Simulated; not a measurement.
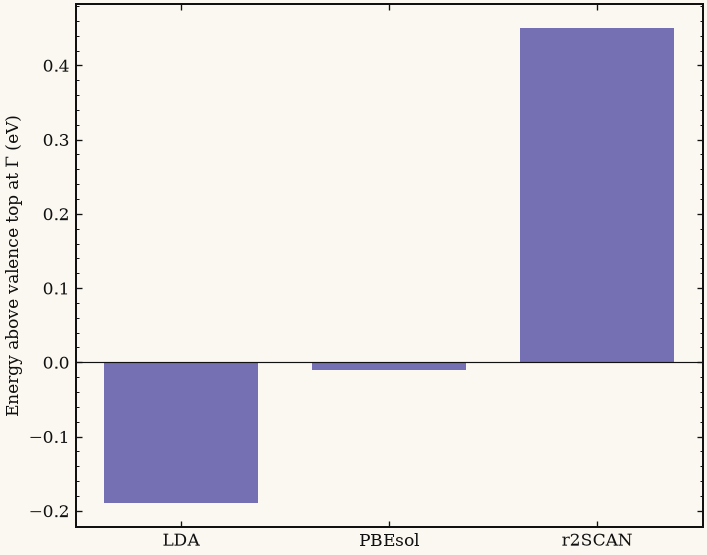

Lowest conduction level at Γ, counted from the valence-band top at Γ, by several methods on one cell of diamond-type Ge, space group Fd-3m, 2 atoms in the primitive cell; cubic a = 5.658 Å. All runs are without spin-orbit coupling and carry no moments. A negative value at Γ means that the s-like level, then filled, lies under the p-like triplet: the bands are inverted and there is no gap.

> Which methods leave a gap at Γ?

r2SCAN (0.45 eV); under LDA and PBEsol the bands are inverted and the gap is closed.

> How do the methods rank at Γ?

From low to high: LDA −0.19, PBEsol −0.01, r2SCAN 0.45 eV.

```
method      program  Γ (eV)
   LDA  LAPW   −0.19
PBEsol  LAPW   −0.01
r2SCAN  LAPW    0.45
```

Settings. LDA: all-electron LAPW, 11×11×11 k mesh, Fermi-Dirac smearing of 0.05 eV. PBEsol: all-electron LAPW, 11×11×11 k mesh, Fermi-Dirac smearing of 0.05 eV. r2SCAN: all-electron LAPW, 11×11×11 k mesh, Fermi-Dirac smearing of 0.05 eV.

Spin-orbit coupling is left out, which matters for Ge. Measured Ge has an indirect gap, with the conduction bottom at L. LDA, GGA and most meta-GGA functionals understate gaps. Measured Ge has a positive gap at its own volume; LDA and PBEsol close it.

Timing: 3 timed runs behind this (inputs of 2 atoms) took 21 to 27 s of wall time each, on one thread (processor not recorded). The program was a development build.
